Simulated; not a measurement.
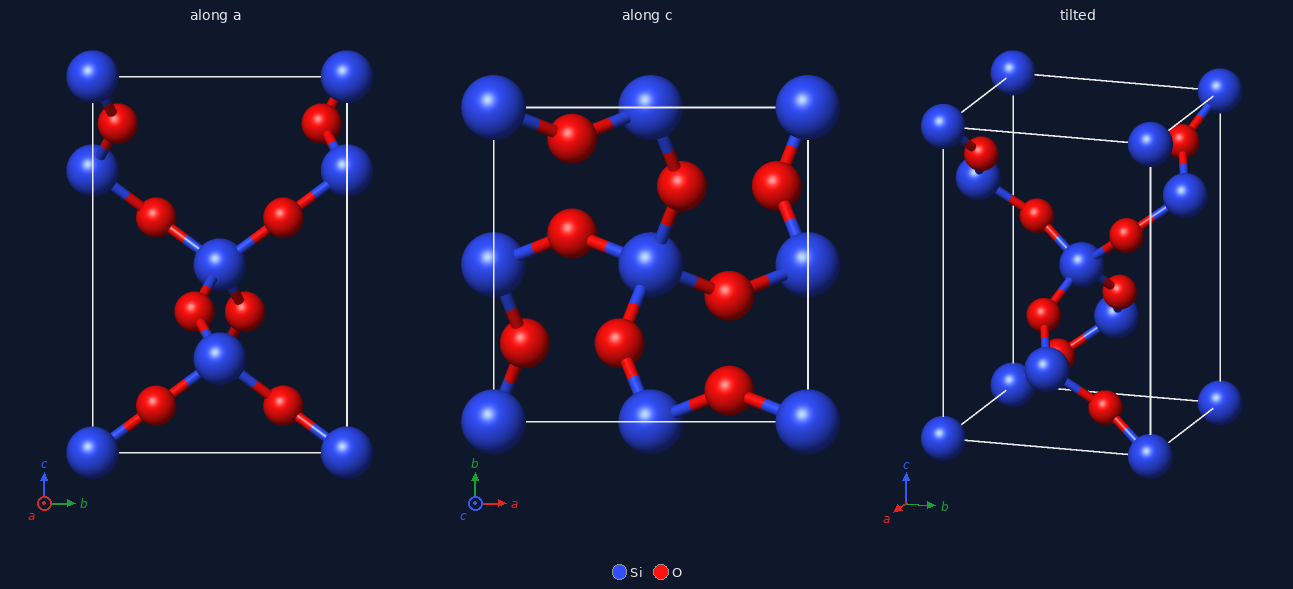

The figure gives a ball-and-stick picture of the atoms, viewed along the a axis, along the c axis and slightly off an axis. The frame is the conventional unit cell; atoms at its boundary are shown with their periodic copies.

Connected in the drawing: O–Si up to 2.05 Å (cut-off distances).

### Find the formula by counting the atoms in the cell.

SiO₂. The cell holds 4 Si, 8 O, counting shared atoms by their share.

### What surrounds each O atom?

Each O has two Si in a bent arrangement.

### Which atoms are bonded to Si?

Four O in a tetrahedral arrangement.

The structure comes from a structure as deposited in the Crystallography Open Database. Earlier steps of the study, as a rule a relaxation of our own, may have changed the cell and positions, so they can lie some per cent off the listed ones. It went into a calculation with the program.

The LDA phonon run behind this took 29 min of wall time on 4 threads of virtual AMD Turin (Zen 5), with a peak memory of 2.4 GiB. The host was shared, so the time is rough. The program was a development build.
